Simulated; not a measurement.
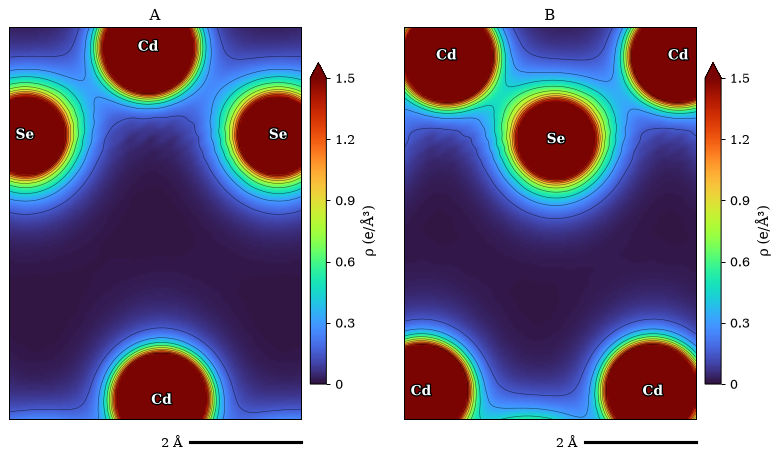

CdSe. The valence pseudo-density of two cells that differ in size and shape, on the (11̄0) plane of each (indices in the axes of the calculation cell), at one length scale and on one colour scale: A has 32.6 Å³ an atom and B 28.1.

All numbers below come from DFT PBEsol, scalar-relativistic, plane waves, PAW.

What does the compression do to the bonding and the properties?

From the larger cell to the smaller, the shortest Cd–Se contact goes from 2.74 to 2.50 Å, and the density at its midpoint from 0.32 to 0.49 e/Å³; the pressure goes from −5 to 0.6 GPa.

Run times: of two timed runs behind this (PBEsol single point), the shorter took 14 s of wall time and the longer 18 s, on one thread of Arm Neoverse V2. Shared hosts; development build.
